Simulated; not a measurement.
# TiSe (P6_3/mmc): phonons with LDA

Aim: the phonons of TiSe with LDA.

Everything below comes from runs of the program. Logs are shortened: lines on timing, memory, paths and dates and some standing lists are left out, and cuts for length are marked.

**1. Starting point**

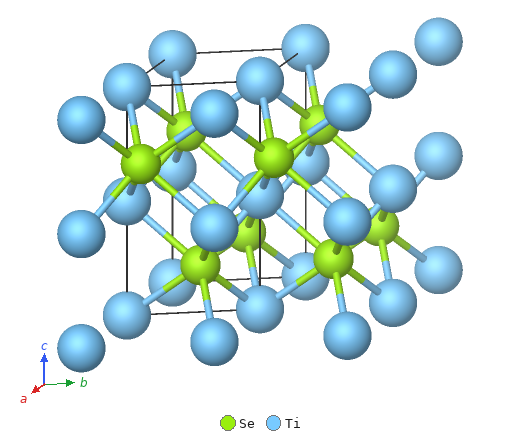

The structure, seen slightly off an axis (selenium green, titanium blue).

**2. Phonons, LDA**

input.yaml

```yaml
crystal:
  lattice:
    - [3.559, 0.0, 0.0]
    - [-1.7795, 3.0821844121, 0.0]
    - [0.0, 0.0, 6.22]
  atoms:
    - { symbol: Se, position: [0.6666666667, 0.3333333333, 0.75] }
    - { symbol: Se, position: [0.3333333333, 0.6666666667, 0.25] }
    - { symbol: Ti, position: [0.0, 0.0, 0.5] }
    - { symbol: Ti, position: [0.0, 0.0, 0.0] }
hamiltonian:
  xc: lda
  pseudopotentials: { kind: paw }
kpoints:
  mp_grid: { grid: [7, 7, 4] }
scf:
  occupations: { method: fermi_dirac, width: 0.05 }
phonons:
  method: dfpt
```

Potentials or basis: built-in PAW.

The run is started by

```
dft run input.yaml --threads 2 --pin off --max-ram 5632MiB --backend cpu --events-out ev --progress --plain --runs-dir out
```

The log of the run:

```text
Warning: RAYON_NUM_THREADS=2 ignored (pool sized by the plan → 2); use --threads N
Engine: dft, aarch64-unknown-linux-gnu
Pseudopotentials: kind: paw
Pseudopotential: Se, paw, valence charge 16, recommended cutoff 420 eV (normal), Se.paw
Pseudopotential: Ti, paw, valence charge 12, recommended cutoff 420 eV (normal), Ti.paw
Functional definition: SPW92
  exchange = slater_x
  correlation = pw_c
Crystal: 4 atoms, lattice volume = 68.230 Å³
Basis set: ecut = 420 eV, 1299 PW (Γ), exchange–correlation on 48×48×96 points (8 copies of the dense FFT grid, shifted against one another)
Bands: 34, of which v1, the nominal top of the filled ones, is band 28 counted from 1 (27 counted from 0)
Symmetry: 24 space group operations
k-points: 60 of 196 (irreducible under 2 space group operations, time reversal used)
Non-local potential: Se, projectors of the file, l = 0: 2, l = 1: 2, l = 2: 3, l = 3: 1
Non-local potential: Ti, projectors of the file, l = 0: 3, l = 1: 2, l = 2: 3, l = 3: 1
PAW form: soft (Blöchl's): semilocal exchange-correlation on the pseudo side does not see the compensation charge
PAW frozen core: Se, regenerated for the run's functional, and the local potential with it (the file was generated under x = pbe(κ = 0.804, μ = 0.2195149727645171), c = pbe(β = 0.06672455060314922))
PAW frozen core: Ti, regenerated for the run's functional, and the local potential with it (the file was generated under x = pbe(κ = 0.804, μ = 0.2195149727645171), c = pbe(β = 0.06672455060314922))
PAW one-centre angular grid: Se, 590 points (default); XC on 64 Gauss nodes
PAW one-centre angular grid: Ti, 590 points (default); XC on 64 Gauss nodes
Initial density: superposition of atomic densities (neutral atoms: chi_scale 0, normalization atom), corrected by the library's trained network
Initial wavefunctions: pseudopotential atomic-orbital guess
Functional: x = slater, c = lda
SCF iter   1: F=—  HF=-15671.887047 eV  |F-HF|=—  |Δ(HF+E_count)|=         —  Δρ=6.35e-3  dr2=1.31e-2  ethr=1.77e-3  ⟨swp⟩=5.8  Hψ=7687  notcnv=0
preconditioner: auto → Kerker (q_TF=auto, 2.640 Å⁻¹)  [metal: Δε(μ)=0.016 eV  Ē_g=7.265 eV  σ=0.050 eV  W_gap=0.08  n_scr=22 (ndim 8)  ℏωp=20.1 eV  f_vac=0.000  D(μ)=3.31/eV (n_scr^D=34)]
SCF iter   2: F=—  HF=-15671.883915 eV  |F-HF|=—  |Δ(HF+E_count)|=   3.13e-3  Δρ=3.14e-3  dr2=2.65e-3  ethr=2.34e-5  ⟨swp⟩=2.0  Hψ=2964  notcnv=0
SCF iter   3: F=—  HF=-15671.883547 eV  |F-HF|=—  |Δ(HF+E_count)|=   3.68e-4  Δρ=7.36e-4  dr2=2.03e-4  ethr=4.73e-6  ⟨swp⟩=2.5  Hψ=3124  notcnv=0
SCF iter   4: F=—  HF=-15671.883530 eV  |F-HF|=—  |Δ(HF+E_count)|=   1.68e-5  Δρ=1.36e-4  dr2=1.83e-5  ethr=3.63e-7  ⟨swp⟩=2.0  Hψ=3120  notcnv=0
SCF iter   5: F=—  HF=-15671.883525 eV  |F-HF|=—  |Δ(HF+E_count)|=   5.57e-6  Δρ=4.32e-5  dr2=1.10e-6  ethr=3.27e-8  ⟨swp⟩=2.0  Hψ=3609  notcnv=0
SCF iter   6: F=—  HF=-15671.883522 eV  |F-HF|=—  |Δ(HF+E_count)|=   2.52e-6  Δρ=1.32e-5  dr2=1.13e-7  ethr=1.97e-9  ⟨swp⟩=2.0  Hψ=3613  notcnv=0
SCF iter   7: F=—  HF=-15671.883522 eV  |F-HF|=—  |Δ(HF+E_count)|=   9.73e-9  Δρ=3.50e-6  dr2=1.02e-8  ethr=2.02e-10  ⟨swp⟩=2.8  Hψ=3546  notcnv=0
SCF iter   8: F=—  HF=-15671.883522 eV  |F-HF|=—  |Δ(HF+E_count)|=   2.55e-9  Δρ=9.05e-7  dr2=7.21e-10  ethr=1.83e-11  ⟨swp⟩=2.0  Hψ=2583  notcnv=0
SCF iter   9: F=—  HF=-15671.883522 eV  |F-HF|=—  |Δ(HF+E_count)|=  1.86e-10  Δρ=1.93e-7  dr2=1.91e-11  ethr=1.29e-12  ⟨swp⟩=2.0  Hψ=2644  notcnv=0
SCF iter  10: F=-15671.883522 eV  HF=-15671.883522 eV  |F-HF|=7.28e-12  |Δ(HF+E_count)|=    0.00e0  Δρ=6.29e-8  dr2=3.01e-12  ethr=1.00e-12  ⟨swp⟩=4.9  Hψ=7981  notcnv=0
SCF 1 converged in 10 iterations: F = -15671.883522 eV  dr2 = 3.01e-12
DFPT response loops at Γ: preconditioner auto → Kerker (q_TF=auto, 2.640 Å⁻¹) (partly filled bands, converged f_vac=0.000); β = 1.00, the filter's whole step (`scf.mixing.beta` (0.50) is not read by the response loops under this deck's `scf.mixing.preconditioner`; to damp them name `kerker` or `kerker_dos`, under which they read `scf.mixing.beta`, and type it under 1.00, their step now; both keys bind the ground state too); Broyden in place of MSR1
SCF converged after 10 iterations
Free energy (F): -15671.883522 eV
Harris-Foulkes:  -15671.883522 eV  (|F-HF|=7.28e-12)
Internal energy: -15671.855869 eV  (E = F + TS)
E sigma→0 (E₀):  -15671.869696 eV
Entropy (-TS):   -0.027653 eV (-6.913 meV/atom)
Fermi energy:    14.383445 eV
--- Per-component energies (eV) ---
  E_band       = -922.629492
  E_kinetic    = 791.967105
  E_local      = -5748.946466  (includes V_loc(G=0)·N_el)
  E_nonlocal   = -1150.962718
  E_hartree    = 2775.408336
  E_xc         = -404.868523
  E_vxc        = -446.091286  (∫ρ·V_xc dr)
  E_paw        = -5654.228942  (= ΣΔE_a)
  E_vpaw       = 80.588196  (= ΣTr[D̂ρ^β])
  E_aug_tail   = -0.001058  (compensation charges beyond the density's cutoff)
  E_ewald      = -6285.310229
  E_core_change = 5.086625  (= ΣΔE_core)
  E_smearing   = -0.027653  (= −TS)
  E_closure    = 0.000000  (closes the sum)
  Σ components = -15671.883522   (vs F -15671.883522, Δ=0.00e0)
--- Band table (eV; the first three rows and the last of 60) ---
  k-point 0: bands = ["-42.4028", "-42.3812", "-34.6220", "-34.6220", "-34.6216", "-34.6216", "-34.6137", "-34.6133", "-34.6090", "-34.6090", "-34.6088", "-34.6088", "-19.1057", "-19.0097", "-19.0097", "-18.9845", "-18.9845", "-18.8641", "-1.4587", "-0.0683", "6.8054", "10.1904", "10.1904", "12.0973", "12.5022", "12.7452", "12.7452", "13.9327", "13.9327", "13.9511", "13.9511", "15.5471", "15.5471", "16.7183"]
  k-point 1: bands = ["-42.3996", "-42.3844", "-34.6219", "-34.6219", "-34.6217", "-34.6217", "-34.6137", "-34.6134", "-34.6090", "-34.6090", "-34.6088", "-34.6088", "-19.0709", "-19.0060", "-19.0060", "-18.9882", "-18.9882", "-18.9001", "-1.2927", "-0.3243", "7.3771", "10.3978", "10.3978", "10.6404", "11.9395", "11.9395", "13.4336", "14.0867", "14.0867", "14.6581", "14.6581", "15.5945", "15.5945", "15.7754"]
  k-point 2: bands = ["-42.3920", "-42.3920", "-34.6218", "-34.6218", "-34.6218", "-34.6218", "-34.6135", "-34.6135", "-34.6089", "-34.6089", "-34.6089", "-34.6089", "-18.9971", "-18.9971", "-18.9971", "-18.9971", "-18.9861", "-18.9861", "-0.8506", "-0.8506", "8.8197", "8.8197", "11.0034", "11.0034", "11.0034", "11.0034", "14.4814", "14.4814", "14.4814", "14.4814", "14.5099", "14.5099", "16.7219", "16.7219"]
  k-point 59: bands = ["-42.3929", "-42.3783", "-34.6225", "-34.6221", "-34.6216", "-34.6213", "-34.6129", "-34.6128", "-34.6086", "-34.6082", "-34.6076", "-34.6075", "-19.0868", "-19.0595", "-19.0451", "-19.0343", "-19.0128", "-18.8856", "-0.1880", "0.0843", "7.8748", "8.1724", "9.3258", "9.9181", "9.9767", "10.2416", "13.4118", "14.1016", "14.6529", "15.2967", "15.6383", "15.7825", "16.1374", "16.5849"]
--- Phonons (Γ-DFPT): 4 representative perturbations + reference, on 60 of 196 k-points (Σ response iterations 13) ---
  k mesh reduced under 2 symmetry operations, with k and −k counted as one. Each operation leaves every solved perturbation unchanged. A smaller set is not used because it would not reduce the number of displacements times k-points to solve
  ASR residual: 7.044e-4 → 0.000e0 eV/Å²; symmetrization residual: 1.091e-5 eV/Å²
  ASR residual per site (eV/Å²): 1.83e-5 1.83e-5 7.04e-4 7.04e-4
  Γ frequencies (cm⁻¹): 0.00 0.00 0.00 176.55 176.55 217.90 218.62 224.71 224.71 229.17 229.17 263.96
  non-analytic LO–TO correction: not included (Born effective charges unavailable; polar crystals: no LO–TO splitting at Γ)
```

second_order_force_constants.tsv:

```text
# format = dft-second-order-force-constants/2
# a1_ang = 3.5590000000180035e0 0e0 0e0
[... 53 lines left out ...]
1	0	0	0	0	0	-1.7589707480449e0	-5.021996667455198e-25	-2.0421021372402868e-23	5.021986149309795e-25	-1.7589707480448995e0	-9.211000779366526e-24	2.0421021372402868e-23	9.211000779366526e-24	-4.338018756663075e0
1	1	0	0	0	1	7.293012477403314e0	1.8926406078869132e-24	3.460372229180169e-23	1.8926406078869132e-24	7.293012477403313e0	-4.0325054861960084e-24	3.460372229180169e-23	-4.0325054861960114e-24	9.541631413291391e0
[... 8 lines left out ...]
3	2	0	0	0	2	-1.855209279691752e0	-2.929596626394039e-25	3.344911602011307e-23	2.92959948190617e-25	-1.855209279691752e0	-1.891314004743641e-23	-5.991889562180994e-23	1.891314004743641e-23	-3.5304976685776523e0
3	3	0	0	0	3	7.389251009050167e0	1.405229409923525e-24	4.717686760260768e-22	1.4052294099235245e-24	7.389251009050166e0	-3.1605192571296934e-23	4.717686760260768e-22	-3.160519257129693e-23	8.734110325205968e0
```

It took 33 s on 2 threads of Arm Neoverse V2, shared host; peak memory 0.77 GiB.

What came out:

```
Free energy                   : -15671.8835 eV
Band gap on the k mesh        : none (metal or under the smearing width)
Highest phonon frequency at Γ : 264 cm⁻¹
```

Phonon frequencies in cm⁻¹ (negative: imaginary):
```
              q point                                frequencies
(0.000, 0.000, 0.000)  0 0 0 177 177 218 219 225 225 229 229 264
```
